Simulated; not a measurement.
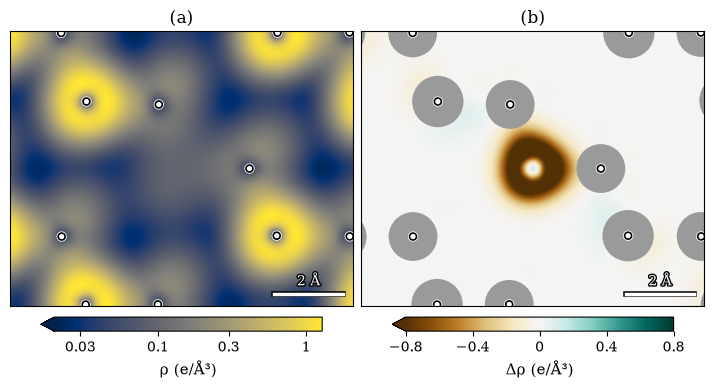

A point defect in BeS, in a 54-site supercell (relaxed): (a) valence pseudo-density and (b) its difference from the perfect crystal, on a plane through the defect site (centre) and two of its neighbours; periodic copies of the defect may show near the edges. Circles mark nuclei; grey discs cover the cores in (b).

Host space group F-43m; k mesh 2×2×2, Gaussian smearing of 0.05 eV; spin-polarised. The defect started at one place with small seeded moments; other sites and spin states weren't tried.

Computed with an electronic-structure code, DFT PBE, scalar-relativistic, plane waves, PAW.

Question: Which defect is it: interstitial H, a sulfur vacancy or a beryllium vacancy?

Answer: A sulfur vacancy: the site holds no atom, and the density that its bonds or shells gave is missing. Counted by group (filled d shells left out), the cell holds 6 valence electrons fewer than the perfect one, and no moment.

Run times: 4.4 min (neutral defect) and 7.9 s (perfect supercell), on 4 threads of Arm Neoverse V1, on a shared host.
